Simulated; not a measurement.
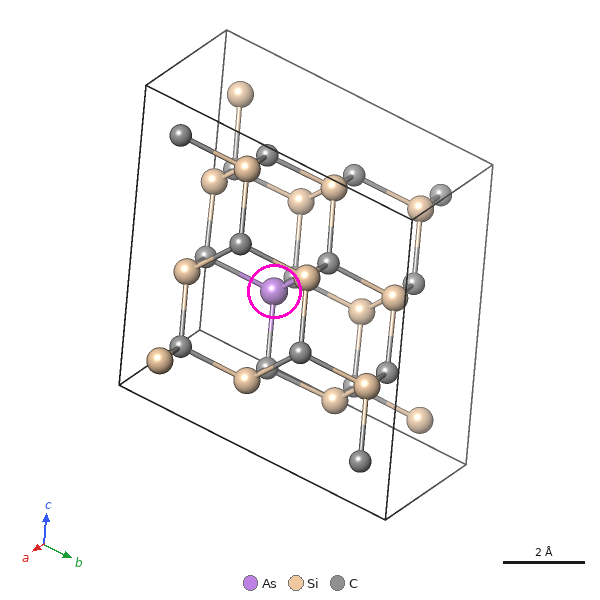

Drawn in the ball-and-stick manner and seen slightly off an axis. The wireframe shows the supercell. The host is SiC, in a cell of 32 sites, and the cell carries a charge of +1. A ring marks the defect's site.

Question: What defect is present?

Answer: Arsenic on a silicon site (a substitutional impurity). It is bonded to four C in a tetrahedral arrangement at about 1.9 Å.

The atoms were relaxed in the host's cell with DFT PBE, scalar-relativistic, plane waves, PAW.

The PBE relaxation behind this (32 atoms in its input) took 3.4 s on 8 threads of Arm Neoverse V2, with a peak memory of 0.71 GiB. The machine was shared, and the program was a development build.
